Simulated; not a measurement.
# Single-point calculation of CuO (part 3 of 3)

The same run, continued: CuO (slab, 8 atoms in the cell); DFT, PBEsol, plane waves, PAW, Ueff = 6 eV on Cu d, no spin polarisation; cutoff 700 eV, 10×10×1 k-mesh, Gaussian smearing of 0.1 eV. The structure derives from an entry of the Crystallography Open Database.

Geometry of the input (Å; fractional positions):
```
2.8941  0.0000  0.0000
0.0117  2.8941  0.0000
0.0000  0.0000  25.9110
O  0.5000  0.5001  0.3280
Cu 0.5001  0.0001  0.3772
O  0.5002  0.5001  0.4263
Cu 0.0002  0.5002  0.4754
O  0.5002  0.5003  0.5245
Cu 0.5003  0.0003  0.5737
O  0.5004  0.5003  0.6228
Cu 0.0004  0.5004  0.6683
```

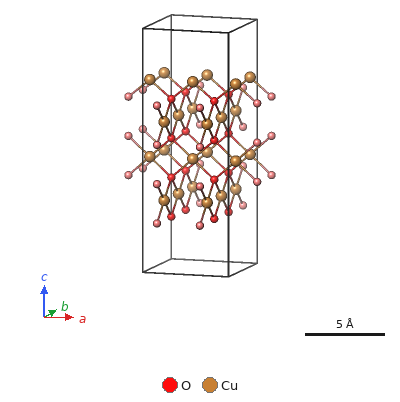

Figure 1. The structure (ball-and-stick view of the 2 × 2 repeat of the cell, with the vacuum cut short, seen slightly off an axis; neighbours outside the cell are drawn fainter). An atom can appear more than once, as a periodic image.

```
SCF converged after 42 iterations
Free energy (F): -28591.239637 eV
Harris-Foulkes:  -28591.239637 eV  (|F-HF|=2.65e-8)
Internal energy: -28591.203956 eV  (E = F + TS)
E sigma→0 (E₀):  -28591.221796 eV
Entropy (-TS):   -0.035681 eV (-4.460 meV/atom)
Fermi energy:    0.531145 eV
Dipole field:    D = 0.145476 V/Å  (p = 0.174479 e·Å, saw-weighted, corrected)
Work function:   Φ+ = 4.6918 eV   Φ− = 8.4613 eV
Levels:          The Fermi level and band energies are counted from a zero that moves with the ramp; work functions are not
--- Per-component energies (eV) ---
  E_band       = -2924.067610
  E_kinetic    = 1875.690149
  E_local      = -195914.193048  (includes V_loc(G=0)·N_el)
  E_nonlocal   = 1754.159484
  E_hartree    = 96051.969709
  E_xc         = -638.394895
  E_vxc        = -823.411006  (∫ρ·V_xc dr)
  E_hubbard    = -1.255458  (on-site DFT+U / exact-exchange correction)
  E_vhub       = -2.510918  (the Hubbard potential's part of the band-sum identity)
  E_paw        = -7099.589178  (= ΣΔE_a)
  E_vpaw       = -1912.546743  (= ΣTr[D̂ρ^β])
  E_aug_tail   = 0.001272  (compensation charges beyond the density's cutoff)
  E_efield     = 0.012691  (sawtooth field / dipole correction)
  E_vefield    = -5.215368  (∫n·V_field dr)
  E_ewald      = 75379.429356
  E_core_change = 0.965960  (= ΣΔE_core)
  E_smearing   = -0.035681  (= −TS)
  E_closure    = 0.000000  (closes the sum)
  Σ components = -28591.239637   (vs F -28591.239637, Δ=0.00e0)
DFT+U double counting: amf (around mean field; hamiltonian.hubbard.double_counting)
--- Forces (eV/Å), atoms counted from 1 ---
  atom   1  O      0.00027815     0.00025307     2.54983855
  atom   2  Cu    -0.00003977     0.00013603    -2.24636068
  atom   3  O      0.00002929    -0.00028092    -0.26366389
  atom   4  Cu    -0.00027193    -0.00012849    -0.09105541
  atom   5  O      0.00002677     0.00003079     0.04664416
  atom   6  Cu     0.00001606    -0.00003748     0.12963466
  atom   7  O     -0.00003986     0.00003961    -0.34330673
  atom   8  Cu     0.00000086    -0.00001323     0.21831891
  max |Σ_I F_I| component: 4.96e-5 eV/Å
--- Band table (eV; the first three rows and the last of 52) ---
  k-point 0: bands = ["-113.2164", "-112.7462", "-112.6754", "-111.5031", "-71.0283", "-70.9975", "-70.4514", "-70.4146", "-70.3667", "-70.3216", "-70.0477", "-69.9122", "-69.8824", "-69.1346", "-69.0449", "-68.9443", "-19.7737", "-19.3316", "-18.7529", "-16.4578", "-8.0691", "-6.7275", "-5.1939", "-5.1774", "-5.0469", "-4.8592", "-4.8356", "-4.0727", "-3.9894", "-3.8807", "-3.8330", "-3.7947", "-3.6437", "-3.1878", "-3.0303", "-3.0131", "-2.9166", "-2.8388", "-2.7671", "-2.7502", "-2.4930", "-2.2998", "-1.8070", "-1.7684", "-1.6777", "-1.4265", "-1.2860", "0.0096", "0.3164", "0.5268", "0.9180", "1.0820", "1.5179", "2.3686", "3.6231", "4.7343", "5.4494", "6.5655", "7.0555", "8.5583"]
  k-point 1: bands = ["-113.2163", "-112.7461", "-112.6753", "-111.5030", "-71.0296", "-70.9974", "-70.4528", "-70.4144", "-70.3666", "-70.3215", "-70.0476", "-69.9121", "-69.8836", "-69.1345", "-69.0448", "-68.9455", "-19.7170", "-19.2854", "-18.7185", "-16.4193", "-7.9796", "-6.6740", "-5.3975", "-5.1594", "-5.0022", "-4.8874", "-4.8519", "-4.5111", "-3.9922", "-3.9120", "-3.8627", "-3.7620", "-3.5479", "-3.3063", "-3.0031", "-2.9783", "-2.9001", "-2.8216", "-2.8031", "-2.5899", "-2.4623", "-2.2816", "-1.9332", "-1.7451", "-1.7072", "-1.4575", "-1.2203", "0.0197", "0.3660", "0.5429", "0.7706", "1.0764", "1.2813", "2.6909", "3.8809", "4.9597", "5.6398", "6.6791", "7.3066", "8.6615"]
  k-point 2: bands = ["-113.2161", "-112.7459", "-112.6750", "-111.5028", "-71.0330", "-70.9970", "-70.4564", "-70.4140", "-70.3664", "-70.3212", "-70.0474", "-69.9118", "-69.8865", "-69.1343", "-69.0446", "-68.9485", "-19.5641", "-19.1629", "-18.6259", "-16.3163", "-7.7396", "-6.5536", "-5.5979", "-5.4903", "-5.4253", "-5.1275", "-4.8257", "-4.7433", "-4.0121", "-3.9955", "-3.8439", "-3.7473", "-3.4412", "-3.3751", "-3.0032", "-2.9822", "-2.9558", "-2.7785", "-2.6275", "-2.4146", "-2.3178", "-2.2317", "-2.1227", "-1.7828", "-1.7664", "-1.4074", "-1.2688", "-0.2421", "0.4901", "0.5878", "0.6821", "1.0680", "1.1155", "3.3882", "4.4895", "5.4808", "5.9870", "6.8938", "7.8724", "8.9545"]
  k-point 51: bands = ["-113.2151", "-112.7448", "-112.6739", "-111.5017", "-71.0410", "-70.9952", "-70.4648", "-70.4120", "-70.3801", "-70.3190", "-70.0578", "-69.9228", "-69.8931", "-69.1479", "-69.0425", "-68.9553", "-18.6028", "-18.3972", "-18.1370", "-15.7278", "-6.8245", "-6.7847", "-6.2149", "-6.1358", "-5.7295", "-5.3185", "-5.2499", "-5.1966", "-4.9724", "-3.8518", "-3.7203", "-3.6293", "-3.6194", "-3.3666", "-3.1890", "-2.9693", "-2.8752", "-2.6664", "-2.5711", "-2.4112", "-2.1969", "-2.0001", "-1.6119", "-1.5537", "-1.5392", "-1.3820", "-1.0300", "-0.8310", "-0.6133", "-0.3584", "0.5792", "1.5211", "2.3713", "3.6048", "5.2514", "6.6770", "7.0391", "8.8080", "9.5599", "10.3835"]
Occupation matrices written to [file]
```

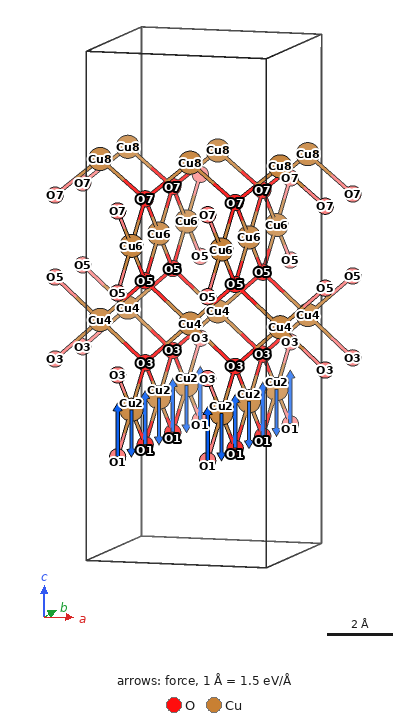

Figure 2. Forces on the atoms as blue arrows (ball-and-stick view of the 2 × 2 repeat of the cell, with the vacuum cut short, seen slightly off an axis; neighbours outside the cell are drawn fainter; atoms are numbered from 1 in the order of the input); the smallest are left out. The largest act on O1 (2.55 eV/Å); Cu2 (2.25 eV/Å). The geometry is not a stationary point of this energy.

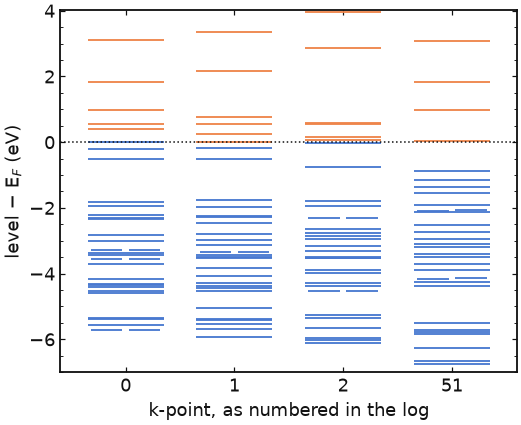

Figure 3. Kohn–Sham levels near the Fermi level (dotted) at the few k-points that the log prints; levels within 0.02 eV of each other stand side by side. The system is metallic on the full mesh.

### Summary

```csv
quantity,value
outcome,converged
electrons treated,100
free energy,−28591.2396 eV
Fermi energy,0.531 eV
gap on the k-point mesh,none (metallic)
largest force (length of the vector),2.550 eV/Å
wall time,2.3 min (CPU time 8.7 min)
peak memory,1.9 GiB
```

### Remarks

Settings noted for this run: hamiltonian.hubbard set to {"sites": [{"species": "Cu", "l": "d", "u_eff": 6.0}], "double_counting": "amf"}; basis.ecutwfc set to 700 eV (from 420). The run has no spin polarisation, so a magnetic state may lie lower.
